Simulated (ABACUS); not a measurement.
## Run report: HfN, geometry relaxation (part 3 of 3)

Continued. System: HfN (Fm-3m, 2 atoms in the cell). Method: Kohn-Sham DFT of a periodic cell, r2SCAN, SG15 ONCV 1.2 PBE, no spin polarisation (ABACUS 3.10.1); cutoff 1319.75 eV, 6×6×6 k-mesh, fermi-dirac of 0.05 eV. The structure derives from an entry of the Crystallography Open Database.

Geometry of the input (Å; fractional positions):
```
0.0000  2.2560  2.2560
2.2560  0.0000  2.2560
2.2560  2.2560  0.0000
Hf 0.0000  0.0000  0.0000
N  0.5000  0.5000  0.5000
```

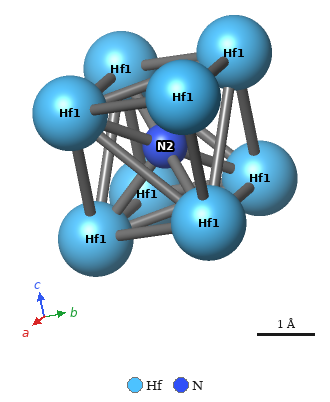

Fig. 1: The geometry at step 3 of the log (ball-and-stick view of the cell of the calculation, seen slightly off an axis; atoms are numbered from 1 in the order of the input).

**Output, continued**
```
------------------------------------------------------------------------------------------
                       Hf1         0.0000000000         0.0000000000         0.0000000000
                        N1         0.0000000000         0.0000000000         0.0000000000
------------------------------------------------------------------------------------------

----------------------------------------------------------------
 TOTAL-STRESS (KBAR)
----------------------------------------------------------------
        -2.5228281064        -0.0000000000         0.0000000000
        -0.0000000000        -2.5228281064         0.0000000000
        -0.0000000000        -0.0000000000        -2.5228281064
----------------------------------------------------------------
 TOTAL-PRESSURE: -2.522828 KBAR

 Largest gradient in force is 0.000000 eV/A.
 Threshold is 0.020000 eV/A.

 Largest gradient in stress is 2.522828 kbar.
 Threshold is 0.200000 kbar.

 Relaxation is not converged yet!
CARTESIAN COORDINATES ( UNIT =       6.029106565800 Bohr ).
    atom                   x                   y                   z     mag                  vx                  vy                  vz
tauc_Hf1            0.0000000000        0.0000000000        0.0000000000  0.0000        0.0000000000        0.0000000000        0.0000000000
tauc_N1            0.7006741566        0.7006741566        0.7006741566  0.0000        0.0000000000        0.0000000000        0.0000000000

                          Volume (Bohr^3) = 150.777721
                             Volume (A^3) = 22.342926

 Lattice vectors: (Cartesian coordinate: in unit of a_0)
            +0.000000           +0.700674           +0.700674
            +0.700674           +0.000000           +0.700674
            +0.700674           +0.700674           -0.000000
 Reciprocal vectors: (Cartesian coordinate: in unit of 2 pi/a_0)
            -0.713598           +0.713598           +0.713598
            +0.713598           -0.713598           +0.713598
            +0.713598           +0.713598           -0.713598

 -------------------------------------------
 STEP OF RELAXATION : 4
 -------------------------------------------

[... set-up of the moved cell ...]

 PW ALGORITHM --------------- ION=   4  ELEC=   1--------------------------------
 Notice: Threshold on eigenvalues was too large.
 hsover_error=0.310000 > DRHO=0.000140
 Origin diag ethr = 0.010000
 New diag ethr = 0.000000

 Density error is 0.000143298768
                          Error Threshold = 0.000000451833
----------------------------------------------------------
     Energy           Rydberg                 eV
----------------------------------------------------------
 E_KohnSham     -466.3659695336      -6345.2345389517
 E_Harris       -466.3044203164      -6344.3971188899
 E_Fermi        2.1158629428         28.7877922088
----------------------------------------------------------

[... 3 further cycles ...]
 PW ALGORITHM --------------- ION=   4  ELEC=   5--------------------------------

 Density error is 0.000000007385
                          Error Threshold = 0.000000000326
----------------------------------------------------------
     Energy           Rydberg                 eV
----------------------------------------------------------
 E_KohnSham     -466.3660108952      -6345.2351017044
 E_KS(sigma->0) -466.3659060483      -6345.2336751899
 E_Harris       -466.3650200427      -6345.2216204652
 E_band         23.1031884493        314.3350048780
 E_one_elec     -101.5379813889      -1381.4951103066
 E_Hartree      91.7992743005        1248.9932027514
 E_xc           -42.6882571216       -580.8035345433
 E_Ewald        -413.9388369914      -5631.9268065769
 E_entropy(-TS) -0.0002096937        -0.0028530290
 E_descf        0.0000000000         0.0000000000
 E_exx          0.0000000000         0.0000000000
 E_Fermi        2.1166669900         28.7987318328
----------------------------------------------------------

 charge density convergence is achieved
 final etot is -6345.23510170438 eV
 EFERMI = 28.79873183280 eV

 STATE ENERGY(eV) AND OCCUPATIONS    NSPIN == 1
[... levels at 4 further k points ...]

------------------------------------------------------------------------------------------
 TOTAL-FORCE (eV/Angstrom)
------------------------------------------------------------------------------------------
                       Hf1         0.0000000000         0.0000000000         0.0000000000
                        N1         0.0000000000         0.0000000000         0.0000000000
------------------------------------------------------------------------------------------

----------------------------------------------------------------
 TOTAL-STRESS (KBAR)
----------------------------------------------------------------
         1.3021798409         0.0000000000         0.0000000000
        -0.0000000000         1.3021798409        -0.0000000000
         0.0000000000        -0.0000000000         1.3021798409
----------------------------------------------------------------
 TOTAL-PRESSURE: 1.302180 KBAR

 Largest gradient in force is 0.000000 eV/A.
 Threshold is 0.020000 eV/A.

 Largest gradient in stress is 1.302180 kbar.
 Threshold is 0.200000 kbar.

 Relaxation is not converged yet!
CARTESIAN COORDINATES ( UNIT =       6.029106565800 Bohr ).
    atom                   x                   y                   z     mag                  vx                  vy                  vz
tauc_Hf1            0.0000000000        0.0000000000        0.0000000000  0.0000        0.0000000000        0.0000000000        0.0000000000
tauc_N1            0.7009498105        0.7009498105        0.7009498105  0.0000        0.0000000000        0.0000000000        0.0000000000

                          Volume (Bohr^3) = 150.955744
                             Volume (A^3) = 22.369307

 Lattice vectors: (Cartesian coordinate: in unit of a_0)
            +0.000000           +0.700950           +0.700950
            +0.700950           +0.000000           +0.700950
            +0.700950           +0.700950           -0.000000
 Reciprocal vectors: (Cartesian coordinate: in unit of 2 pi/a_0)
            -0.713318           +0.713318           +0.713318
            +0.713318           -0.713318           +0.713318
            +0.713318           +0.713318           -0.713318

 -------------------------------------------
 STEP OF RELAXATION : 5
 -------------------------------------------

[... set-up of the moved cell ...]

 PW ALGORITHM --------------- ION=   5  ELEC=   1--------------------------------
 Notice: Threshold on eigenvalues was too large.
 hsover_error=0.310000 > DRHO=0.000001
 Origin diag ethr = 0.010000
 New diag ethr = 0.000000

 Density error is 0.000000140786
                          Error Threshold = 0.000000002290
----------------------------------------------------------
     Energy           Rydberg                 eV
----------------------------------------------------------
 E_KohnSham     -466.3660079837      -6345.2350620922
 E_Harris       -466.3756893060      -6345.3667832393
 E_Fermi        2.1142650443         28.7660516843
----------------------------------------------------------

[... 2 further cycles ...]
 PW ALGORITHM --------------- ION=   5  ELEC=   4--------------------------------

 Density error is 0.000000008474
                          Error Threshold = 0.000000000064
----------------------------------------------------------
     Energy           Rydberg                 eV
----------------------------------------------------------
 E_KohnSham     -466.3660094934      -6345.2350826318
 E_KS(sigma->0) -466.3659047251      -6345.2336571869
 E_Harris       -466.3665103167      -6345.2418966825
 E_band         23.0233952220        313.2493623252
 E_one_elec     -101.7841680451      -1384.8446516027
 E_Hartree      91.8799719574        1250.0911507012
 E_xc           -42.6855515032       -580.7667227160
 E_Ewald        -413.7760523661      -5629.7120081247
 E_entropy(-TS) -0.0002095365        -0.0028508897
 E_descf        0.0000000000         0.0000000000
 E_exx          0.0000000000         0.0000000000
 E_Fermi        2.1141137305         28.7639929551
----------------------------------------------------------

 charge density convergence is achieved
 final etot is -6345.23508263178 eV
 EFERMI = 28.76399295510 eV

 STATE ENERGY(eV) AND OCCUPATIONS    NSPIN == 1
[... levels at 4 further k points ...]

------------------------------------------------------------------------------------------
 TOTAL-FORCE (eV/Angstrom)
------------------------------------------------------------------------------------------
                       Hf1         0.0000000000         0.0000000000         0.0000000000
                        N1         0.0000000000         0.0000000000         0.0000000000
------------------------------------------------------------------------------------------

----------------------------------------------------------------
 TOTAL-STRESS (KBAR)
----------------------------------------------------------------
        -2.8956736643        -0.0000000000        -0.0000000000
        -0.0000000000        -2.8956736643         0.0000000000
        -0.0000000000         0.0000000000        -2.8956736643
----------------------------------------------------------------
 TOTAL-PRESSURE: -2.895674 KBAR

 Largest gradient in force is 0.000000 eV/A.
 Threshold is 0.020000 eV/A.

 Largest gradient in stress is 2.895674 kbar.
 Threshold is 0.200000 kbar.

 Relaxation is not converged yet!
CARTESIAN COORDINATES ( UNIT =       6.029106565800 Bohr ).
    atom                   x                   y                   z     mag                  vx                  vy                  vz
tauc_Hf1            0.0000000000        0.0000000000        0.0000000000  0.0000        0.0000000000        0.0000000000        0.0000000000
tauc_N1            0.7007351512        0.7007351512        0.7007351512  0.0000        0.0000000000        0.0000000000        0.0000000000

                          Volume (Bohr^3) = 150.817101
                             Volume (A^3) = 22.348762

 Lattice vectors: (Cartesian coordinate: in unit of a_0)
            +0.000000           +0.700735           +0.700735
            +0.700735           +0.000000           +0.700735
            +0.700735           +0.700735           -0.000000
 Reciprocal vectors: (Cartesian coordinate: in unit of 2 pi/a_0)
            -0.713536           +0.713536           +0.713536
            +0.713536           -0.713536           +0.713536
            +0.713536           +0.713536           -0.713536

 -------------------------------------------
 STEP OF RELAXATION : 6
 -------------------------------------------

[... set-up of the moved cell ...]

 PW ALGORITHM --------------- ION=   6  ELEC=   1--------------------------------
 Notice: Threshold on eigenvalues was too large.
 hsover_error=0.310000 > DRHO=0.000000
 Origin diag ethr = 0.010000
 New diag ethr = 0.000000

 Density error is 0.000000223486
                          Error Threshold = 0.000000001411
----------------------------------------------------------
     Energy           Rydberg                 eV
----------------------------------------------------------
 E_KohnSham     -466.3660100489      -6345.2350901904
 E_Harris       -466.3606911198      -6345.1627224478
 E_Fermi        2.1159789679         28.7893708113
----------------------------------------------------------

[... 2 further cycles ...]
 PW ALGORITHM --------------- ION=   6  ELEC=   4--------------------------------

 Density error is 0.000000000349
                          Error Threshold = 0.000000000053
----------------------------------------------------------
     Energy           Rydberg                 eV
----------------------------------------------------------
 E_KohnSham     -466.3660109575      -6345.2351025520
 E_KS(sigma->0) -466.3659061152      -6345.2336760995
 E_Harris       -466.3656162054      -6345.2297316745
 E_band         23.0857022274        314.0970926243
 E_one_elec     -101.5921268431      -1382.2317970051
 E_Hartree      91.8167513295        1249.2309899309
 E_xc           -42.6876195799       -580.7948603424
 E_Ewald        -413.9028061795      -5631.4365822305
 E_entropy(-TS) -0.0002096846        -0.0028529048
 E_descf        0.0000000000         0.0000000000
 E_exx          0.0000000000         0.0000000000
 E_Fermi        2.1160980158         28.7909905420
----------------------------------------------------------

 charge density convergence is achieved
 final etot is -6345.23510255196 eV
 EFERMI = 28.79099054200 eV

 STATE ENERGY(eV) AND OCCUPATIONS    NSPIN == 1
 1/4 kpoint (Cartesian) = 0.00000 0.00000 0.00000 (2445 pws)
       1     -36.521474       0.009259
       2      -4.316801       0.009259
       3      -4.316801       0.009259
       4      -4.316801       0.009259
       5       9.801719       0.009259
       6      16.347956       0.009259
       7      16.347956       0.009259
       8      16.347956       0.009259
       9      16.355022       0.009259
      10      16.512291       0.009259
      11      16.512291       0.009259
      12      16.512291       0.009259
      13      25.489907       0.009259
      14      25.489907       0.009259
      15      25.489907       0.009259
      16      28.131051       0.009259
      17      28.131051       0.009259
      18      28.131051       0.009259
      19      30.487939       0.000000
      20      30.487939       0.000000

 2/4 kpoint (Cartesian) = 0.11892 0.11892 0.11892 (2523 pws)
       1     -36.504304       0.074074
       2      -4.586066       0.074074
       3      -4.338261       0.074074
       4      -4.338261       0.074074
       5      10.396232       0.074074
       6      16.355854       0.074074
       7      16.373195       0.074074
       8      16.379482       0.074074
       9      16.379482       0.074074
      10      16.489189       0.074074
      11      16.489189       0.074074
      12      16.513259       0.074074
      13      23.376916       0.074074
      14      24.127180       0.074074
      15      24.127180       0.074074
      16      28.744685       0.053058
      17      28.994964       0.001232
      18      28.994964       0.001232
      19      32.424322       0.000000
      20      32.424322       0.000000

 3/4 kpoint (Cartesian) = 0.23785 0.23785 0.23785 (2473 pws)
       1     -36.469787       0.074074
       2      -5.084829       0.074074
       3      -4.380762       0.074074
       4      -4.380762       0.074074
       5      11.655732       0.074074
       6      16.400166       0.074074
       7      16.433107       0.074074
       8      16.433107       0.074074
       9      16.459684       0.074074
      10      16.467432       0.074074
      11      16.467432       0.074074
      12      16.515211       0.074074
      13      20.598154       0.074074
      14      22.510697       0.074074
      15      22.510697       0.074074
      16      30.100150       0.000000
      17      30.917815       0.000000
      18      30.917815       0.000000
      19      34.659574       0.000000
      20      35.725739       0.000000

 4/4 kpoint (Cartesian) = 0.35677 0.35677 0.35677 (2488 pws)
       1     -36.452446       0.037037
       2      -5.317607       0.037037
       3      -4.401817       0.037037
       4      -4.401817       0.037037
       5      12.357094       0.037037
       6      16.420348       0.037037
       7      16.420348       0.037037
       8      16.420875       0.037037
       9      16.504879       0.037037
      10      16.504879       0.037037
      11      16.516183       0.037037
      12      16.630288       0.037037
      13      19.267616       0.037037
      14      21.899707       0.037037
      15      21.899707       0.037037
      16      32.001078       0.000000
      17      32.238484       0.000000
      18      32.238484       0.000000
      19      33.637837       0.000000
      20      37.681786       0.000000

------------------------------------------------------------------------------------------
 TOTAL-FORCE (eV/Angstrom)
------------------------------------------------------------------------------------------
                       Hf1         0.0000000000         0.0000000000         0.0000000000
                        N1         0.0000000000         0.0000000000         0.0000000000
------------------------------------------------------------------------------------------

----------------------------------------------------------------
 TOTAL-STRESS (KBAR)
----------------------------------------------------------------
        -0.1153685415        -0.0000000000        -0.0000000000
         0.0000000000        -0.1153685415        -0.0000000000
        -0.0000000000        -0.0000000000        -0.1153685415
----------------------------------------------------------------
 TOTAL-PRESSURE: -0.115369 KBAR

 Largest gradient in force is 0.000000 eV/A.
 Threshold is 0.020000 eV/A.

 Largest gradient in stress is 0.115369 kbar.
 Threshold is 0.200000 kbar.

 Relaxation is converged!

 --------------------------------------------
 !FINAL_ETOT_IS -6345.2351025519601535 eV
 --------------------------------------------
```

**Trajectory as extended XYZ (Å, eV, eV/Å), 6 frames, from step=0 to step=5**
```
2
Lattice="0.0000 2.2560 2.2560 2.2560 0.0000 2.2560 2.2560 2.2560 0.0000" Properties=species:S:1:pos:R:3:forces:R:3 step=0 energy=-6345.21991 pressure_GPa=-7.63
Hf    0.0000    0.0000    0.0000    0.0000   0.0000   0.0000
N     2.2560    2.2560    2.2560    0.0000   0.0000   0.0000
2
Lattice="-0.0000 2.1943 2.1943 2.1943 0.0000 2.1943 2.1943 2.1943 -0.0000" Properties=species:S:1:pos:R:3:forces:R:3 step=1 energy=-6345.16648 pressure_GPa=18.98
Hf    0.0000    0.0000    0.0000    0.0000   0.0000   0.0000
N     2.1943    2.1943    2.1943    0.0000   0.0000   0.0000
2
Lattice="0.0000 2.2361 2.2361 2.2361 0.0000 2.2361 2.2361 2.2361 -0.0000" Properties=species:S:1:pos:R:3:forces:R:3 step=2 energy=-6345.23510 pressure_GPa=-0.25
Hf    0.0000    0.0000    0.0000    0.0000   0.0000   0.0000
N     2.2361    2.2361    2.2361    0.0000   0.0000   0.0000
2
Lattice="0.0000 2.2355 2.2355 2.2355 0.0000 2.2355 2.2355 2.2355 -0.0000" Properties=species:S:1:pos:R:3:forces:R:3 step=3 energy=-6345.23510 pressure_GPa=0.13
Hf    0.0000    0.0000    0.0000    0.0000   0.0000   0.0000
N     2.2355    2.2355    2.2355    0.0000   0.0000   0.0000
2
Lattice="0.0000 2.2364 2.2364 2.2364 0.0000 2.2364 2.2364 2.2364 -0.0000" Properties=species:S:1:pos:R:3:forces:R:3 step=4 energy=-6345.23508 pressure_GPa=-0.29
Hf    0.0000    0.0000    0.0000    0.0000   0.0000   0.0000
N     2.2364    2.2364    2.2364    0.0000   0.0000   0.0000
2
Lattice="0.0000 2.2357 2.2357 2.2357 0.0000 2.2357 2.2357 2.2357 -0.0000" Properties=species:S:1:pos:R:3:forces:R:3 step=5 energy=-6345.23510 pressure_GPa=-0.01
Hf    0.0000    0.0000    0.0000    0.0000   0.0000   0.0000
N     2.2357    2.2357    2.2357    0.0000   0.0000   0.0000
```

**Summary**

| quantity | value |
| --- | --- |
| outcome | converged |
| space group (tolerance 0.01 Å) | Fm-3m (225) |
| electrons treated | 31 |
| free energy | −6345.2351 eV |
| Fermi energy | 28.791 eV |
| gap on the k-point mesh | none (metallic) |
| pressure | −0.01 GPa |
| final volume | 22.35 Å³ |
| largest force (length of the vector) at the end | under 0.001 eV/Å |
| final cell | a = 3.162 Å, b = 3.162 Å, c = 3.162 Å, α = 60.00°, β = 60.00°, γ = 60.00° |
| hardware | 4 threads of Intel Xeon (Granite Rapids), 128 GiB of memory available, shared host |
| wall time | 67 s (CPU time 4.4 min) |
| peak memory | 0.36 GiB |

**Notes**

Spin–orbit coupling is left out, which matters for Hf. The cell holds an odd number of electrons but the run has no spin polarisation, so a band is left half filled.
